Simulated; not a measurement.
W17S31: several calculations on one system

### Relaxation

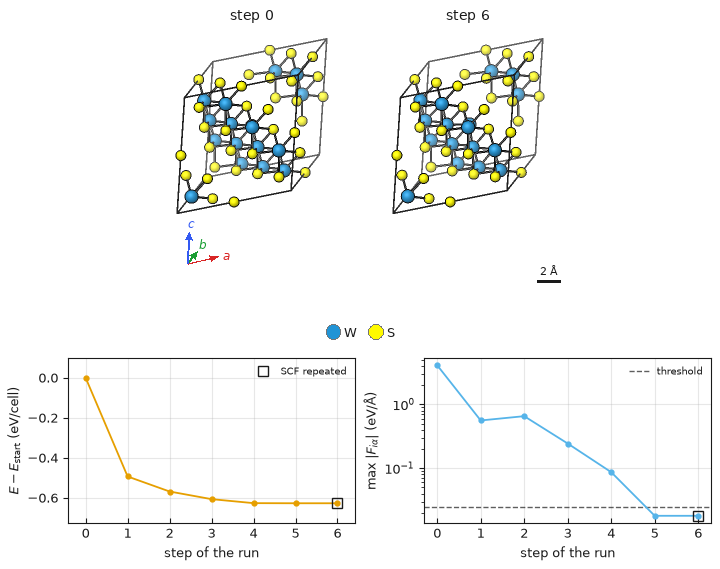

First and last geometry of a relaxation of a defect cell of composition W17S31, with the history of the run. Style: ball-and-stick. Shown: the cell of the calculation (origin shifted), slightly off an axis.

Case: W on a S site (a), charge +0, atoms relaxed at the host's cell.

Level of theory: DFT PBE, scalar-relativistic, plane waves, PAW. (plane-wave cutoff 420 eV; k-point mesh 2 × 2 × 2; occupations gaussian; smearing width 0.01 eV; mesh shifted by (0.5, 0.5, 0.5); no spin polarisation; atoms relaxed in a fixed cell; force threshold 0.025 eV/Å; at most 45 steps)

### Read the history and describe the run.

It converged. Over 5 accepted moves (6 points after the start) the energy falls by 0.627 eV per cell of the calculation. Largest force component: 4.1 eV/Å at the start, 0.018 eV/Å at the end. 1 step only repeated the SCF at the same geometry. The largest move is that of a W atom, 0.22 Å along [1 1 1]. Largest moves by element: W 0.22 Å, S 0.12 Å. The cell doesn't change. Some distances before and after: W–W 2.420 → 2.583 Å, W–W 3.188 → 3.110 Å, S–W 2.420 → 2.452 Å, W–W 3.188 → 3.218 Å. Among the angles between lasting bonds that change: W–W–W 82.4° → 74.0°, W–W–S 81.0° → 88.1°, W–W–S 82.4° → 76.9°.

### Relaxation

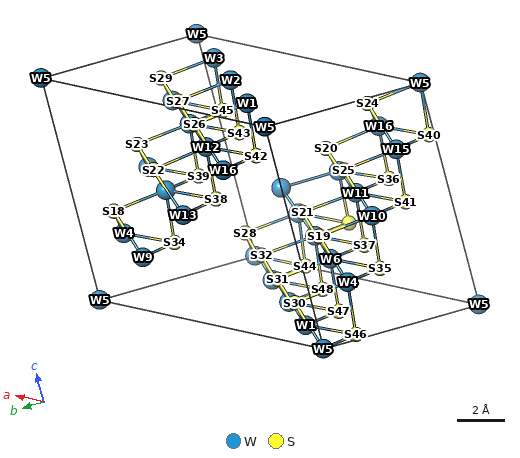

Starting structure of a defect cell of composition W$_{17}$S$_{31}$ (cell charge −1). The picture is a ball-and-stick view of the cell of the calculation, seen from a free direction.

Case: W on a S site (a), charge -1, atoms relaxed at the host's cell.

Computed with DFT PBE, scalar-relativistic, plane waves, PAW.

(plane-wave cutoff 420 eV; k-point mesh 2 × 2 × 2; occupations gaussian; smearing width 0.01 eV; mesh shifted by (0.5, 0.5, 0.5); collinear spin; atoms relaxed in a fixed cell; force threshold 0.025 eV/Å; at most 45 steps)

```xyz
48
Lattice="-6.3755 3.6809 7.4744 0.0000 -7.3618 7.4744 6.3755 3.6809 7.4744" Properties=species:S:1:pos:R:3 pbc="T T T"
W    -1.5939   -4.6011    7.5269
W    -3.1873   -1.8295    7.5084
W     1.5721    4.5885   14.9411
W     1.6031   -4.6070    7.5084
W     0.0097   -0.0051    0.0339
W    -0.0004   -1.8295    7.5084
W    -1.5939    0.9649    7.4234
W    -1.5939   -0.8950   14.9411
W    -3.1490   -3.7032   14.8978
W     3.1887   -1.8399    7.4916
W     1.6157    0.9076    7.4667
W     1.5846   -0.9261   14.9828
W    -0.0387   -3.7032   14.8978
W    -0.0010    1.8410   14.9661
W     4.7816    0.9191    7.4916
W     3.1781    3.6758    7.5084
W    -1.5939    2.7607    9.2801
S    -3.1235   -1.8917   16.5200
S     1.6001   -2.7571    9.0767
S     1.5174    2.7306    9.0456
S    -0.0122    0.0812    9.0456
S    -0.0642   -1.8917   16.5200
S    -1.5939    0.9237   16.5334
S     4.7816    2.7535    9.0767
S     3.1907   -0.0017    9.0589
S     3.1735   -1.8487   16.5628
S     1.5876    0.9238   16.5511
S    -4.7052    2.7306    9.0456
S    -0.0030    3.6792   16.5334
S     0.0142   -5.5295    9.0884
S    -1.5939   -2.7443    9.0884
S    -3.1755    0.0812    9.0456
S    -1.5939    2.7607    5.7994
S    -3.1937   -1.8050   13.3698
S     1.5787   -2.7694    5.9409
S     1.6276    2.7481    5.8953
S     0.0277   -0.0229    5.8953
S     0.0060   -1.8050   13.3698
S    -1.5939    0.9490   13.3763
S     4.7816    2.7782    5.9409
S     3.2127   -0.0144    5.9019
S     3.1907   -1.8387   13.4262
S     1.6090    0.9115   13.4153
S    -4.8153    2.7481    5.8953
S    -0.0249    3.6665   13.3763
S    -0.0030   -5.5196    5.9518
S    -1.5939   -2.7641    5.9518
S    -3.2155   -0.0229    5.8953
```

Question: Where does the relaxation end?

Answer: Over 3 geometry steps the energy falls by 0.113 eV per cell of the calculation. The largest force component goes from 1.2 to 0.019 eV/Å. W17 moves most: 0.13 Å along [1 1 1]. Largest moves by element: W 0.13 Å, S 0.06 Å. The cell stays as it was. Near-neighbour distances that change, for instance: W13–W17 2.583 → 2.678 Å, W7–W13 3.110 → 3.145 Å, W13–S20 2.432 → 2.409 Å, W11–W13 3.210 → 3.193 Å. Bond angles that change, for instance: W7–W17–W9 74.0° → 71.9°.

After the run, drawn alike:

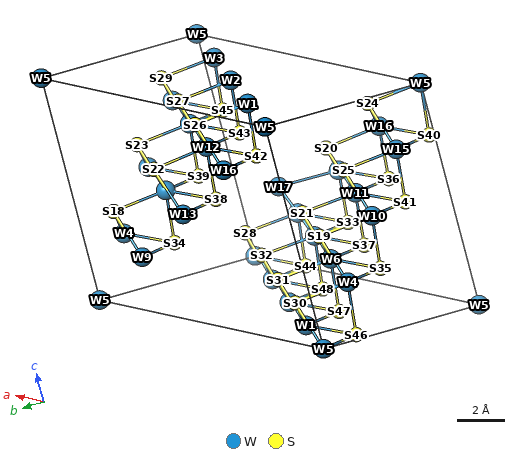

Limits of the set-up: the cell is charged, on a uniform background, and energies carry no finite-size correction.

### Defect

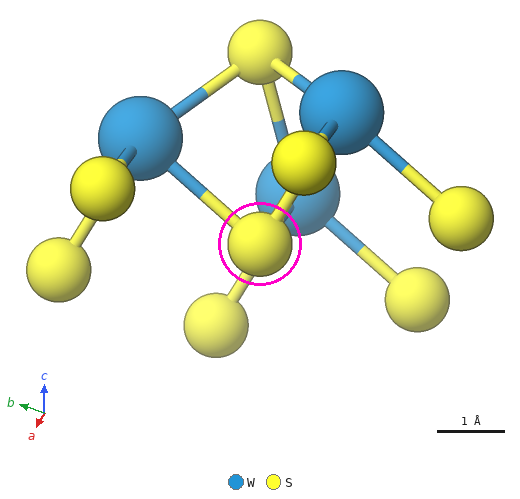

Perfect WS2. Style: ball-and-stick. Shown: the atoms within 3.3 Å of one point, from a free direction.

The calculation used DFT PBE, scalar-relativistic, plane waves, PAW. Set-up: plane-wave cutoff 420 eV; k-point mesh 2 × 2 × 2; occupations gaussian; smearing width 0.01 eV; mesh shifted by (0.5, 0.5, 0.5); no spin polarisation. The cell is small and the k-mesh coarse, so the numbers are rough. The axes drawn are those of the host's conventional cell.

A sulfur atom is replaced by tungsten at the ringed place, in charge state 0. The supercell has 48 sites, and the atoms are relaxed at the host's cell.

Question: Predict the relaxed surroundings of the defect.

Answer: In the host the S atom has 3 W at 2.42 Å; the W atom ends with 3 W at 2.58 Å. Of the host's atoms, a sulfur atom moves furthest from its site, by 0.12 Å. The W atom itself moves about 0.22 Å from where it was put, the exact value depending on how a shift of the host is counted. Relaxing the atoms from the host's sites lowers the energy by 0.63 eV. At a tolerance of 0.02 Å the relaxed supercell has space group R3m.

The relaxed defect, seen from the same direction:

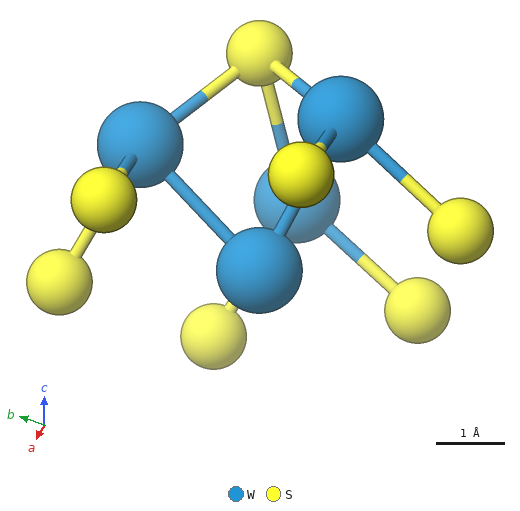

Wall times with 48 atoms in the input, where recorded: PBE single point, 14 s; PBE relaxation (2 runs), 2 to 3.3 min each. They ran on 4 threads of Intel Xeon Platinum 8559C (Emerald Rapids). Launch command: `dft run input.yaml --threads 4 --pin off --max-ram 6144MiB --backend cpu --events-out ev --progress --plain --runs-dir out`. The times give a sense of scale, and aren't a controlled comparison. The machines were shared, and the program was a development build.
